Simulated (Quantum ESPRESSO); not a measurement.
**Electronic-structure run of P (part 2 of 2)**

Continued. System: P (Cmce, 4 atoms in the cell). Method: Kohn-Sham DFT of a periodic cell, PBEsol, GBRV 1.5 PBEsol, no spin polarisation (Quantum ESPRESSO 7.5); cutoff 612.26 eV, 8×8×6 k-mesh, fermi-dirac of 0.05 eV. The structure derives from a Materials Project entry.

The program's output, continued:
```
    -5.7888  -5.7888  -3.8293  -3.8293   0.9873   0.9873   1.4907   1.4907
     4.8812   4.8812   8.4588   8.4588  10.1181  10.1181  11.3585  11.3585

          k =-0.4817-0.2421 0.0000 (  2809 PWs)   bands (ev):

    -7.3627  -4.8293  -4.8155  -1.7510   0.6486   1.2844   2.7115   3.2582
     4.2289   4.7856   7.0715   8.0190   8.1445   9.0867   9.4815  10.8961

          k =-0.4817-0.2421 0.1553 (  2809 PWs)   bands (ev):

    -7.2388  -5.2707  -4.3534  -1.9298   0.2939   1.2383   2.6725   3.0837
     4.2490   4.9950   7.4943   7.9468   8.6815   8.9165  10.4338  10.6900

          k =-0.4817-0.2421 0.3106 (  2810 PWs)   bands (ev):

    -6.8858  -5.7895  -3.7838  -2.4330   0.0248   0.8381   2.2586   3.0552
     4.4510   5.1805   7.7823   8.7434   9.2457   9.6086  10.5491  11.8903

          k =-0.4817-0.2421-0.4659 (  2808 PWs)   bands (ev):

    -6.3659  -6.3659  -3.1116  -3.1116   0.2548   0.2548   2.5532   2.5532
     4.8769   4.8769   8.5978   8.5978   9.6230   9.6230  11.7756  11.7756

          k =-0.3212-0.1937 0.0000 (  2816 PWs)   bands (ev):

    -8.2919  -5.7176  -3.6403  -0.0086   0.6985   0.7467   2.1903   2.9925
     4.4520   5.7002   7.0853   8.2607   9.4221   9.6777  10.7634  11.5133

          k =-0.3212-0.1937 0.1553 (  2818 PWs)   bands (ev):

    -8.1564  -5.9370  -3.4864  -0.5119   0.3721   1.0475   2.5186   3.0787
     4.4832   5.3298   7.5522   8.6171   8.8437  10.0538  11.0704  11.8564

          k =-0.3212-0.1937 0.3106 (  2815 PWs)   bands (ev):

    -7.7653  -6.4971  -3.0304  -1.4021   0.2469   0.9856   2.6609   3.7715
     4.4352   4.7618   8.2984   8.7167   9.4131  10.4492  11.1750  12.1658

          k =-0.3212-0.1937-0.4659 (  2818 PWs)   bands (ev):

    -7.1733  -7.1733  -2.3057  -2.3057   0.5388   0.5388   3.2757   3.2757
     4.6219   4.6219   8.9366   8.9366   9.8529   9.8529  11.7622  11.7622

          k =-0.1606-0.1452 0.0000 (  2825 PWs)   bands (ev):

    -8.8735  -6.2391  -3.1155   0.2293   1.3479   1.7358   1.8518   3.3807
     4.1969   5.9270   7.5191   8.6416   9.0076   9.9580  11.1901  11.5043

          k =-0.1606-0.1452 0.1553 (  2818 PWs)   bands (ev):

    -8.7334  -6.4464  -3.1036  -0.2466   1.3503   1.6271   2.7143   3.1370
     4.7816   5.1379   8.1106   8.7871   9.0932   9.8406  10.4401  11.6351

          k =-0.1606-0.1452 0.3106 (  2826 PWs)   bands (ev):

    -8.3282  -7.0102  -2.8524  -1.2641   1.6271   2.0859   2.6753   3.8674
     4.1368   5.3395   8.8425   9.0889   9.3518   9.7143   9.8620  11.2600

          k =-0.1606-0.1452-0.4659 (  2822 PWs)   bands (ev):

    -7.7123  -7.7123  -2.2115  -2.2115   2.1125   2.1125   2.9066   2.9066
     5.1182   5.1182   8.8327   8.8327   9.8718   9.8718  10.5625  10.5625

          k = 0.0000-0.0968 0.0000 (  2822 PWs)   bands (ev):

    -9.0817  -6.3823  -3.0371  -0.0032   1.7400   1.7639   2.6468   3.9979
     4.1910   5.7098   7.3422   7.6180   8.6100   9.5250  12.1640  12.5633

          k = 0.0000-0.0968 0.1553 (  2820 PWs)   bands (ev):

    -8.9398  -6.5995  -3.0502  -0.3239   1.4531   2.3900   2.7519   4.1083
     4.7719   4.8319   7.6823   8.3358   8.3726   9.3904  11.4536  11.9863

          k = 0.0000-0.0968 0.3106 (  2817 PWs)   bands (ev):

    -8.5291  -7.1834  -2.8274  -1.2593   1.7531   3.0449   3.5302   3.7127
     3.8494   5.6899   7.9156   8.0383   9.3104   9.6717  10.4091  11.5345

          k = 0.0000-0.0968-0.4659 (  2826 PWs)   bands (ev):

    -7.9026  -7.9026  -2.1972  -2.1972   2.5127   2.5127   3.4527   3.4527
     5.0656   5.0656   8.1098   8.1098   9.6402   9.6402  10.9217  10.9217

          k = 0.6423 0.0000 0.0000 (  2803 PWs)   bands (ev):

    -6.2344  -6.1268  -3.5829  -3.2884   1.0761   1.1723   3.3291   3.3988
     3.7954   4.3942   7.1843   7.3497   8.1414   8.3025   9.8152  10.0029

          k = 0.6423 0.0000 0.1553 (  2807 PWs)   bands (ev):

    -6.1466  -6.0484  -3.6276  -3.3920   0.8779   1.0689   2.7135   2.8325
     4.2692   4.9064   7.0573   7.5378   8.8776   9.1240   9.9033  10.0654

          k = 0.6423 0.0000 0.3106 (  2815 PWs)   bands (ev):

    -5.9371  -5.8723  -3.7575  -3.6491   0.6987   1.0496   1.7866   2.1768
     4.5177   5.0831   8.0050   8.6412   8.9219   9.6330  10.9324  11.4380

          k = 0.6423 0.0000-0.4659 (  2820 PWs)   bands (ev):

    -5.7888  -5.7888  -3.8289  -3.8289   0.9432   0.9432   1.5541   1.5541
     4.8216   4.8216   8.6114   8.6114  10.1136  10.1136  11.1296  11.1296

          k = 0.8029 0.0484 0.0000 (  2804 PWs)   bands (ev):

    -7.3278  -4.8989  -4.8491  -1.6771   0.6446   1.4036   2.5751   3.1519
     4.4028   4.7322   7.3416   7.8878   8.0735   9.0198   9.5662  11.1512

          k = 0.8029 0.0484 0.1553 (  2805 PWs)   bands (ev):

    -7.2056  -5.3043  -4.4100  -1.8791   0.2586   1.2761   2.6377   3.0186
     4.5922   4.9120   7.3797   8.1225   8.7325   8.7635  10.5217  10.7793

          k = 0.8029 0.0484 0.3106 (  2811 PWs)   bands (ev):

    -6.8587  -5.7967  -3.8344  -2.4286  -0.0567   0.7511   2.3591   3.1222
     4.8673   5.2361   7.4696   8.9493   9.2661   9.5296  10.3810  11.2625

          k = 0.8029 0.0484-0.4659 (  2806 PWs)   bands (ev):

    -6.3515  -6.3515  -3.1431  -3.1431   0.1472   0.1472   2.6860   2.6860
     5.1573   5.1573   8.3597   8.3597   9.6338   9.6338  11.2644  11.2644

          k =-0.3212-0.2905 0.0000 (  2805 PWs)   bands (ev):

    -8.2449  -5.8290  -3.6433   0.0527   0.6801   0.9742   1.9376   2.8376
     4.8627   5.8079   7.0769   7.9242   9.5910   9.8642  10.9847  11.6033

          k =-0.3212-0.2905 0.1553 (  2806 PWs)   bands (ev):

    -8.1114  -6.0113  -3.5242  -0.5147   0.3020   1.1795   2.5476   2.9462
     4.8272   5.5513   7.5249   8.2807   9.0362  10.1743  10.8583  11.7019

          k =-0.3212-0.2905 0.3106 (  2810 PWs)   bands (ev):

    -7.7275  -6.5123  -3.1227  -1.4904   0.1569   0.9494   2.9978   3.7792
     4.7838   5.1040   8.1958   8.6758   9.1802  10.0234  11.0667  11.4906

          k =-0.3212-0.2905-0.4659 (  2804 PWs)   bands (ev):

    -7.1525  -7.1525  -2.4202  -2.4202   0.4557   0.4557   3.5965   3.5965
     4.9487   4.9487   8.6538   8.6538   9.5942   9.5942  11.4646  11.4646

          k =-0.1606-0.2421 0.0000 (  2821 PWs)   bands (ev):

    -8.8229  -6.3608  -3.0919   0.4565   1.2350   1.6148   1.6985   3.3557
     4.6155   6.3047   7.4105   8.5592   8.9272   9.9987  11.2445  11.7738

          k =-0.1606-0.2421 0.1553 (  2819 PWs)   bands (ev):

    -8.6848  -6.5303  -3.1401  -0.2937   1.2975   1.7996   2.6028   3.1820
     5.0253   5.6074   7.8833   8.6874   9.0448   9.8762  10.5877  11.2199

          k =-0.1606-0.2421 0.3106 (  2820 PWs)   bands (ev):

    -8.2872  -7.0281  -2.9850  -1.4361   1.5801   2.4409   2.7853   3.9119
     4.5667   5.4647   8.6129   9.1350   9.3066   9.4730   9.8937  10.4937

          k =-0.1606-0.2421-0.4659 (  2814 PWs)   bands (ev):

    -7.6896  -7.6896  -2.3933  -2.3933   2.0772   2.0772   3.4648   3.4648
     5.1287   5.1287   8.9194   8.9194   9.5210   9.5210  10.1551  10.1551

          k = 0.0000-0.1937 0.0000 (  2824 PWs)   bands (ev):

    -9.0361  -6.4949  -3.0082   0.1827   1.5328   1.5905   2.6117   4.2483
     4.2893   6.1393   7.4101   7.5273   8.6983   9.4857  11.5920  12.2703

          k = 0.0000-0.1937 0.1553 (  2817 PWs)   bands (ev):

    -8.8961  -6.6764  -3.0889  -0.3401   1.4768   2.3844   2.7190   4.1535
     4.9060   5.3098   7.6359   8.1851   8.4262   9.3807  11.4203  11.5634

          k = 0.0000-0.1937 0.3106 (  2824 PWs)   bands (ev):

    -8.4919  -7.1993  -2.9664  -1.4322   2.1468   3.0197   3.5828   3.8666
     4.1314   5.6996   7.9347   7.9809   9.2310   9.3545  10.5163  10.8516

          k = 0.0000-0.1937-0.4659 (  2826 PWs)   bands (ev):

    -7.8817  -7.8817  -2.3848  -2.3848   3.0222   3.0222   3.4437   3.4437
     5.0053   5.0053   8.1156   8.1156   9.7262   9.7262  10.1806  10.1806

          k = 0.9635 0.0000 0.0000 (  2800 PWs)   bands (ev):

    -8.2244  -5.8754  -3.6446   0.0841   0.6645   1.1125   1.7849   2.7812
     5.0777   5.8465   7.3294   7.4287   9.6213   9.9430  11.0932  11.8978

          k = 0.9635 0.0000 0.1553 (  2803 PWs)   bands (ev):

    -8.0918  -6.0433  -3.5384  -0.5116   0.2670   1.2269   2.6431   2.8127
     5.0323   5.6039   7.6967   7.8828   9.1343  10.1969  11.1368  11.2680

          k = 0.9635 0.0000 0.3106 (  2813 PWs)   bands (ev):

    -7.7112  -6.5194  -3.1590  -1.5264   0.1220   0.9355   3.1635   3.7438
     5.0392   5.1807   8.0367   8.7846   9.0615   9.8795  11.0442  11.1416

          k = 0.9635 0.0000-0.4659 (  2808 PWs)   bands (ev):

    -7.1437  -7.1437  -2.4663  -2.4663   0.4258   0.4258   3.7162   3.7162
     5.1301   5.1301   8.4275   8.4275   9.5853   9.5853  11.2987  11.2987

          k =-0.1606-0.3389 0.0000 (  2807 PWs)   bands (ev):

    -8.7847  -6.4475  -3.0748   0.7086   1.1644   1.3377   1.6593   3.3590
     5.1145   6.5656   7.0504   8.4460   8.8787  10.0225  11.3336  12.0723

          k =-0.1606-0.3389 0.1553 (  2812 PWs)   bands (ev):

    -8.6483  -6.5922  -3.1600  -0.3439   1.2609   2.0322   2.4209   3.2011
     5.3890   5.9087   7.5865   8.5208   9.0165   9.8943  10.7092  11.0279

          k =-0.1606-0.3389 0.3106 (  2818 PWs)   bands (ev):

    -8.2565  -7.0428  -3.0682  -1.5536   1.5503   2.5547   3.1211   3.7455
     4.9792   5.6275   8.3023   9.1256   9.2253   9.3947   9.9306   9.9914

          k =-0.1606-0.3389-0.4659 (  2816 PWs)   bands (ev):

    -7.6731  -7.6731  -2.5119  -2.5119   2.0583   2.0583   3.9207   3.9207
     5.1079   5.1079   8.9271   8.9271   9.0897   9.0897  10.1103  10.1103

          k = 0.0000-0.2905 0.0000 (  2812 PWs)   bands (ev):

    -8.9873  -6.6081  -2.9782   0.4442   1.3062   1.3478   2.5788   4.3036
     4.8040   6.5867   7.1180   7.4544   8.7644   9.4485  11.3830  12.3775

          k = 0.0000-0.2905 0.1553 (  2820 PWs)   bands (ev):

    -8.8493  -6.7568  -3.1171  -0.3999   1.6195   2.2774   2.6881   4.1966
     5.2478   5.7926   7.5622   7.7964   8.4531   9.3743  10.9193  11.6742

          k = 0.0000-0.2905 0.3106 (  2820 PWs)   bands (ev):

    -8.4525  -7.2180  -3.0862  -1.5996   2.6548   2.9959   3.4322   3.8824
     4.7108   5.7623   7.8377   7.9858   8.7303   9.4032  10.0935  10.6264

          k = 0.0000-0.2905-0.4659 (  2824 PWs)   bands (ev):

    -7.8604  -7.8604  -2.5540  -2.5540   3.4347   3.4347   3.6275   3.6275
     4.8792   4.8792   8.0990   8.0990   9.5098   9.5098   9.8163   9.8163

          k =-1.2846 0.0000 0.0000 (  2816 PWs)   bands (ev):

    -8.9661  -6.6554  -2.9655   0.6318   1.1028   1.2760   2.5656   4.3261
     5.1613   6.7822   6.7929   7.4306   8.7848   9.4336  11.7455  12.0169

          k =-1.2846 0.0000 0.1553 (  2806 PWs)   bands (ev):

    -8.8289  -6.7912  -3.1260  -0.4340   1.7386   2.1732   2.6758   4.2140
     5.5308   5.9541   7.4317   7.6266   8.4513   9.3725  10.7359  11.7204

          k =-1.2846 0.0000 0.3106 (  2830 PWs)   bands (ev):

    -8.4355  -7.2267  -3.1312  -1.6671   2.9863   3.0938   3.1411   3.8886
     4.9911   5.8144   7.7245   8.0302   8.4977   9.4247   9.7678  10.6730

          k =-1.2846 0.0000-0.4659 (  2812 PWs)   bands (ev):

    -7.8514  -7.8514  -2.6199  -2.6199   3.4310   3.4310   3.9623   3.9623
     4.7585   4.7585   8.0749   8.0749   9.2456   9.2456   9.8550   9.8550

     the Fermi energy is     6.7866 ev

!    total energy              =     -61.90801567 Ry
     estimated scf accuracy    <          2.7E-10 Ry
     smearing contrib. (-TS)   =      -0.00004719 Ry
     internal energy E=F+TS    =     -61.90796848 Ry

     The total energy is F=E-TS. E is the sum of the following terms:
     one-electron contribution =       3.71359717 Ry
     hartree contribution      =       7.29086129 Ry
     xc contribution           =     -23.43402917 Ry
     ewald contribution        =     -49.47839777 Ry

     convergence has been achieved in   9 iterations

     Forces acting on atoms (cartesian axes, Ry/au):

     atom    1 type  1   force =    -0.00000000    0.00452171   -0.01060478
     atom    2 type  1   force =     0.00000000   -0.00452171    0.01060478
     atom    3 type  1   force =     0.00000000   -0.00452171   -0.01060478
     atom    4 type  1   force =    -0.00000000    0.00452171    0.01060478

     Total force =     0.023057     Total SCF correction =     0.000031

     Computing stress (Cartesian axis) and pressure

          total   stress  (Ry/bohr**3)                   (kbar)     P=       -6.19
  -0.00007327   0.00000000   0.00000000          -10.78        0.00        0.00
  -0.00000000  -0.00002166   0.00000000           -0.00       -3.19        0.00
   0.00000000   0.00000000  -0.00003135            0.00        0.00       -4.61

=------------------------------------------------------------------------------=
   JOB DONE.
=------------------------------------------------------------------------------=
```

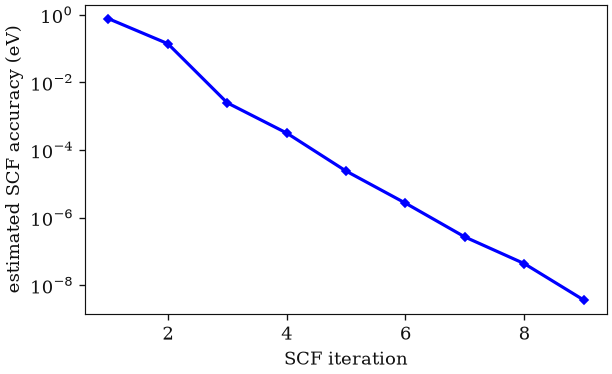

*Convergence of the self-consistent field: estimated SCF accuracy against the iteration.*

The field takes 9 iterations in all.

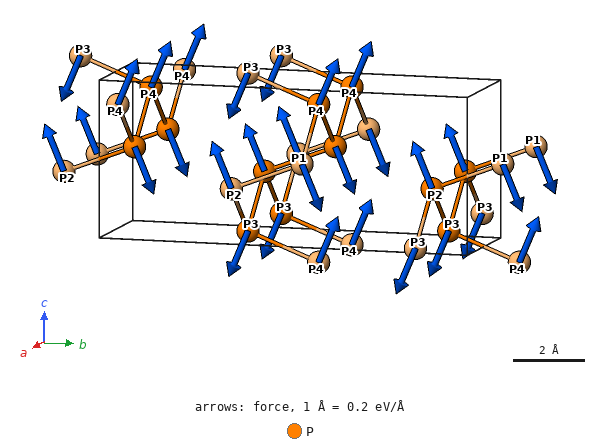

*Forces on the atoms as blue arrows (ball-and-stick view of the cell 2 times as large as that of the calculation, set on its symmetry axes, seen slightly off an axis; neighbours outside the cell are drawn fainter; atoms are numbered from 1 in the order of the input).*

The largest act on all 4 P atoms (0.30 eV/Å). The geometry is not a stationary point of this energy.

The run was set up as follows.

Input file:
```
&CONTROL
  calculation = 'scf'
  prefix = 'pwscf'
  outdir = './tmp'
  pseudo_dir = './pseudo'
  tprnfor = .true.
  tstress = .true.
  disk_io = 'low'
/
&SYSTEM
  ibrav = 0
  celldm(1) = 8
  nat = 4
  ntyp = 1
  ecutwfc = 45
  ecutrho = 360
  nbnd = 16
  occupations = 'smearing'
  smearing = 'fd'
  degauss = 0.00367493
/
&ELECTRONS
  conv_thr = 8d-10
  electron_maxstep = 120
  mixing_beta = 0.5
/
ATOMIC_SPECIES
P     30.9738 p_pbesol_v1.5.uspp.F.UPF
CELL_PARAMETERS alat
  0.3892229035355  -1.2909280701484   0.0000000000000
  0.3892229035355   1.2909280701484   0.0000000000000
  0.0000000000000   0.0000000000000   1.0732783594003
ATOMIC_POSITIONS crystal
P      0.9041431300    0.0958568700    0.5888151700
P      0.0958568700    0.9041431300    0.4111848300
P      0.5958568700    0.4041431300    0.0888151700
P      0.4041431300    0.5958568700    0.9111848300
K_POINTS automatic
8 8 6 0 0 0
```

File bands.in:
```
&CONTROL
  calculation = 'bands'
  prefix = 'pwscf'
  outdir = './tmp'
  pseudo_dir = './pseudo'
  disk_io = 'low'
  verbosity = 'high'
/
&SYSTEM
  ibrav = 0
  celldm(1) = 8
  nat = 4
  ntyp = 1
  ecutwfc = 45
  ecutrho = 360
  nbnd = 16
  occupations = 'smearing'
  smearing = 'fd'
  degauss = 0.00367493
/
&ELECTRONS
  conv_thr = 1d-08
  electron_maxstep = 120
  mixing_beta = 0.5
  diago_full_acc = .true.
  startingwfc = 'random'
/
ATOMIC_SPECIES
P     30.9738 p_pbesol_v1.5.uspp.F.UPF
CELL_PARAMETERS alat
  0.3892229035355  -1.2909280701484   0.0000000000000
  0.3892229035355   1.2909280701484   0.0000000000000
  0.0000000000000   0.0000000000000   1.0732783594003
ATOMIC_POSITIONS crystal
P      0.9041431300    0.0958568700    0.5888151700
P      0.0958568700    0.9041431300    0.4111848300
P      0.5958568700    0.4041431300    0.0888151700
P      0.4041431300    0.5958568700    0.9111848300
K_POINTS crystal
60
 0.0000000000  0.0000000000  0.0000000000 1
 0.0454544179  0.0454544179  0.0000000000 1
 0.0909088358  0.0909088358  0.0000000000 1
 0.1363632536  0.1363632536  0.0000000000 1
 0.1818176715  0.1818176715  0.0000000000 1
 0.2272720894  0.2272720894  0.0000000000 1
 0.2727265073  0.2727265073  0.0000000000 1
 0.0000000000  0.5000000000  0.0000000000 1
 0.0000000000  0.5000000000  0.1250000000 1
 0.0000000000  0.5000000000  0.2500000000 1
 0.0000000000  0.5000000000  0.3750000000 1
 0.0000000000  0.5000000000  0.5000000000 1
 0.2727265073  0.2727265073  0.5000000000 1
 0.2337655777  0.2337655777  0.5000000000 1
 0.1948046481  0.1948046481  0.5000000000 1
 0.1558437184  0.1558437184  0.5000000000 1
 0.1168827888  0.1168827888  0.5000000000 1
 0.0779218592  0.0779218592  0.5000000000 1
 0.0389609296  0.0389609296  0.5000000000 1
 0.0000000000  0.0000000000  0.5000000000 1
 0.0000000000  0.0000000000  0.4000000000 1
 0.0000000000  0.0000000000  0.3000000000 1
 0.0000000000  0.0000000000  0.2000000000 1
 0.0000000000  0.0000000000  0.1000000000 1
 0.0000000000  0.0000000000  0.0000000000 1
-0.1250000000  0.1250000000  0.0000000000 1
-0.2500000000  0.2500000000  0.0000000000 1
-0.3750000000  0.3750000000  0.0000000000 1
-0.5000000000  0.5000000000  0.0000000000 1
-0.4675323582  0.5324676418  0.0000000000 1
-0.4350647164  0.5649352836  0.0000000000 1
-0.4025970745  0.5974029255  0.0000000000 1
-0.3701294327  0.6298705673  0.0000000000 1
-0.3376617909  0.6623382091  0.0000000000 1
-0.3051941491  0.6948058509  0.0000000000 1
-0.2727265073  0.7272734927  0.0000000000 1
-0.2727265073  0.7272734927  0.1000000000 1
-0.2727265073  0.7272734927  0.2000000000 1
-0.2727265073  0.7272734927  0.3000000000 1
-0.2727265073  0.7272734927  0.4000000000 1
-0.2727265073  0.7272734927  0.5000000000 1
-0.3051941491  0.6948058509  0.5000000000 1
-0.3376617909  0.6623382091  0.5000000000 1
-0.3701294327  0.6298705673  0.5000000000 1
-0.4025970745  0.5974029255  0.5000000000 1
-0.4350647164  0.5649352836  0.5000000000 1
-0.4675323582  0.5324676418  0.5000000000 1
-0.5000000000  0.5000000000  0.5000000000 1
-0.5000000000  0.5000000000  0.4166666667 1
-0.5000000000  0.5000000000  0.3333333333 1
-0.5000000000  0.5000000000  0.2500000000 1
-0.5000000000  0.5000000000  0.1666666667 1
-0.5000000000  0.5000000000  0.0833333333 1
-0.5000000000  0.5000000000  0.0000000000 1
 0.0000000000  0.0000000000  0.5000000000 1
-0.1000000000  0.1000000000  0.5000000000 1
-0.2000000000  0.2000000000  0.5000000000 1
-0.3000000000  0.3000000000  0.5000000000 1
-0.4000000000  0.4000000000  0.5000000000 1
-0.5000000000  0.5000000000  0.5000000000 1
```

Run as:
```bash
OMP_NUM_THREADS=1 mpirun -n 2 pw.x -nk 2 -in pw.in > pw.out
OMP_NUM_THREADS=1 mpirun -n 2 pw.x -nk 2 -in bands.in > bands.out
```

Key numbers:

```tsv
quantity	value
outcome	converged
space group (tolerance 0.01 Å)	Cmce (64)
electrons treated	20
free energy	−842.3015 eV
Fermi energy	6.787 eV
gap on the k-point mesh	0.01 eV
gap on the band path	0.01 eV
pressure	−0.62 GPa
largest force (length of the vector)	0.296 eV/Å
hardware	2 threads of Intel Xeon (Granite Rapids), 32 GiB of memory available, shared host
wall time	69 s (CPU time 2.3 min)
peak memory	0.4 GiB
```

Further notes kept with the run: eigenvalues not converged.
